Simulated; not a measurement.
```
CELL_PARAMETERS angstrom
0.00000 7.48686 0.00000
0.00000 0.00000 -8.31133
-7.18336 -3.74343 4.15566
ATOMIC_POSITIONS crystal
Eu 0.58333 0.29088 0.66667
Eu 0.91667 0.62421 0.33333
Eu 0.25000 0.95755 0.00000
Eu 0.41667 0.70912 0.33333
Eu 0.75000 0.04245 0.00000
Eu 0.08333 0.37579 0.66667
Ag 0.88298 0.99625 0.66667
Ag 0.21631 0.32959 0.33333
Ag 0.54965 0.66292 0.00000
Ag 0.61702 0.32959 0.33333
Ag 0.95035 0.66292 0.00000
Ag 0.28369 0.99625 0.66667
Ag 0.11702 0.00375 0.33333
Ag 0.45035 0.33708 0.00000
Ag 0.78369 0.67041 0.66667
Ag 0.38298 0.67041 0.66667
Ag 0.71631 0.00375 0.33333
Ag 0.04965 0.33708 0.00000
```

Space group Imma; no Hubbard U on the f states and no spin–orbit coupling; spin-polarised.

Computed with DFT PBE, scalar-relativistic, plane waves, PAW.

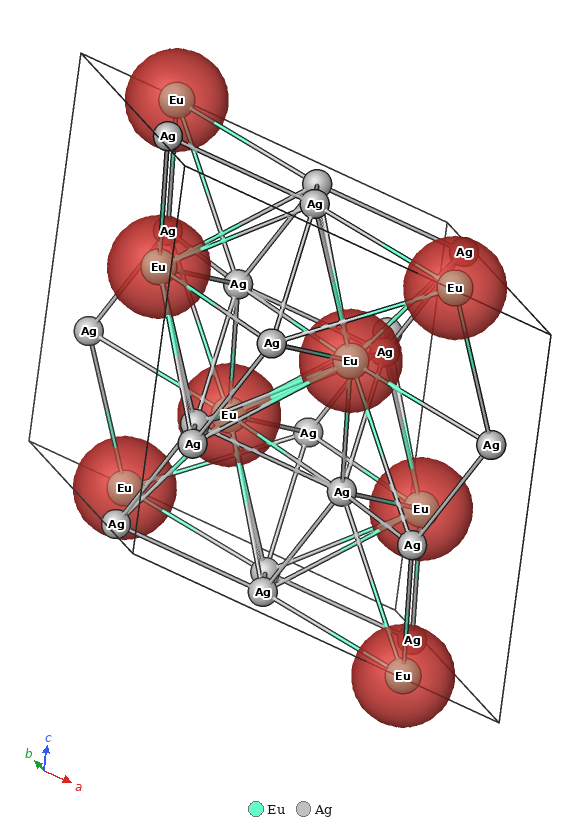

EuAg2. Isosurface of the spin density (up minus down) at +0.2 e/Å³ (red), seen slightly off an axis. Sticks mark near contacts.

Core electrons are frozen (PAW), and the valence fields are smoothed inside the atomic spheres.

Q: Where is the spin, and how is it ordered?

A: The largest spin moments sit on Eu: +6.8 μB (×6) in one cell of 18 atoms: parallel moments (a ferromagnetic arrangement) in this solution. The cell of the calculation (18 atoms) carries 42.1 μB of net spin moment.

Time and hardware: the PBE single point behind this (18 atoms in its input) took 1.8 min on 8 threads of Arm Neoverse V1, with a peak memory of 4.9 GiB. The command was `dft run input.yaml --threads 8 --pin off --max-ram 14336MiB --backend cpu --events-out ev --progress --plain --runs-dir out`. The host was shared, and the program was a development build.
